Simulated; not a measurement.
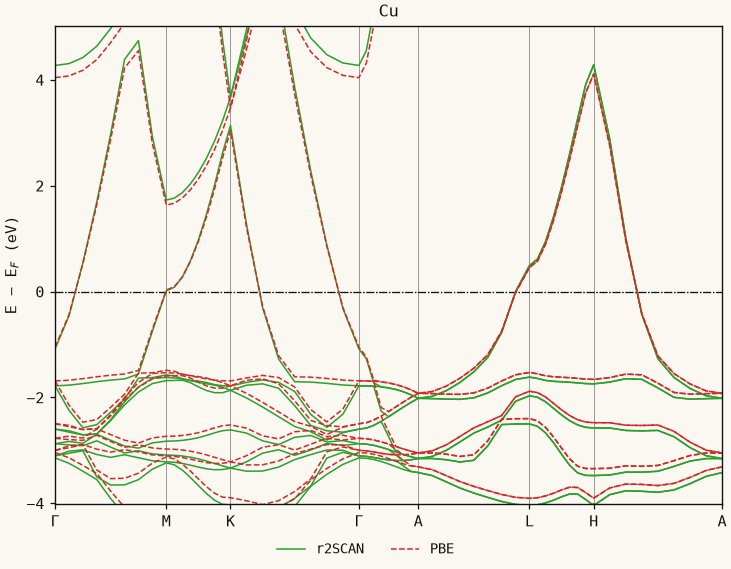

Band structures of hcp Cu, space group P6_3/mmc, 2 atoms in the cell (a = 2.534 Å, c = 4.113 Å (hexagonal axes)), by two methods on the same cell. Each is counted from its own Fermi level.

### How do the methods compare?

Both give a metal. Levels within 1 eV of the Fermi level differ by 0.02 eV on average and by 0.05 eV at most (between L and H). Filled levels 1 to 5 eV under it lie 0.11 eV higher on average in PBE than in r2SCAN.

Settings. r2SCAN: all-electron LAPW, no spin polarisation, no spin-orbit coupling, 12×12×7 k mesh, Fermi-Dirac smearing of 0.05 eV. PBE: all-electron LAPW, no spin polarisation, no spin-orbit coupling, 12×12×7 k mesh, Fermi-Dirac smearing of 0.05 eV.

The cell is at 0 GPa in r2SCAN and 7 GPa in PBE. This isn't the form of Cu at room conditions, which is fcc.

Wall time of the runs with 2 atoms in the input: r2SCAN band structure, 12 s on one thread of Intel Xeon 6975P-C (Granite Rapids); PBE band structure, 16 s on one thread of AMD EPYC 7R43 (Zen 3). This isn't a like-for-like benchmark. The hosts were shared, and the program was a development build.
